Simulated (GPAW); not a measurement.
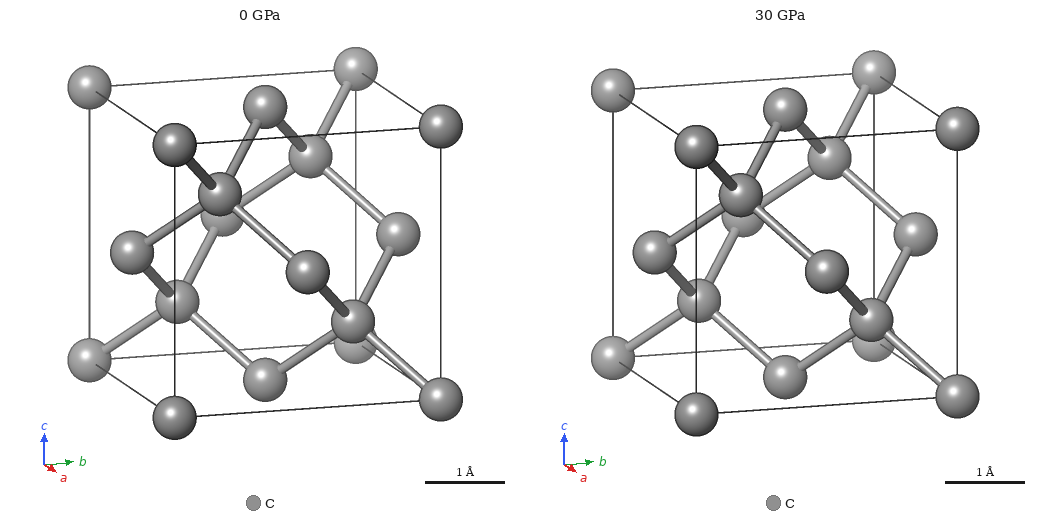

C, diamond, space group Fd-3m (No. 227), relaxed (cell and atoms) under a series of hydrostatic pressures; the conventional cell is drawn at the lowest and the highest, to one scale (sticks follow a distance rule). The start was a measured structure from the Crystallography Open Database. This isn't the form of C at room conditions, which is graphite.

Alike in all runs: GPAW 26.7.0; functional PBEsol; potentials PAW data sets generated in the run's folder for this functional; cutoff 800 eV; k mesh 13 × 13 × 13 on the run's cell of 2 atoms; occupations fermi-dirac, width 0.05 eV; no spin polarisation; no spin-orbit coupling.

```tsv
pressure (GPa)	volume (Å³/atom)	a (Å)
0.0	5.606	3.553
2.1	?	?
5.1	5.544	3.540
10.3	5.485	3.527
20.0	5.381	3.505
30.0	5.283	3.483
```

Fit a third-order Birch-Murnaghan equation to the rows given and use it to fill in the volume that is left out.

The fit gives V0 = 5.61 Å³/atom, B0 = 453 GPa and B0′ = 3.6, which puts the volume at 2.1 GPa at 5.58 Å³/atom. The run gave volume 5.581 Å³/atom; a 3.548 Å.

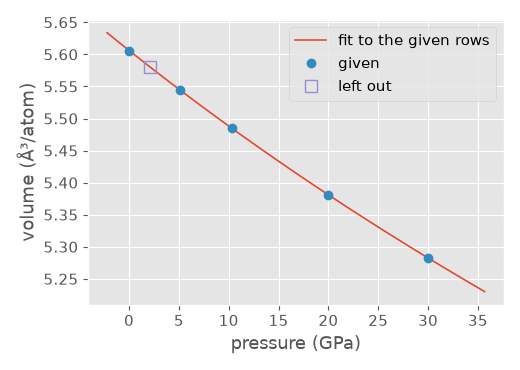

Volume against pressure, with the fit. The structure was kept in its own symmetry, so a change to another phase within this range wouldn't be seen. The gaps aren't listed, since this mesh can miss the band edges.

Caveat: later steps reuse the first step's grids.

Cost: 6 timed runs behind this (PBEsol cell relaxation; inputs of 2 atoms) took 27 to 37 s of wall time each (median 28 s), on one thread of Arm Neoverse V2. The hosts were shared with other jobs.
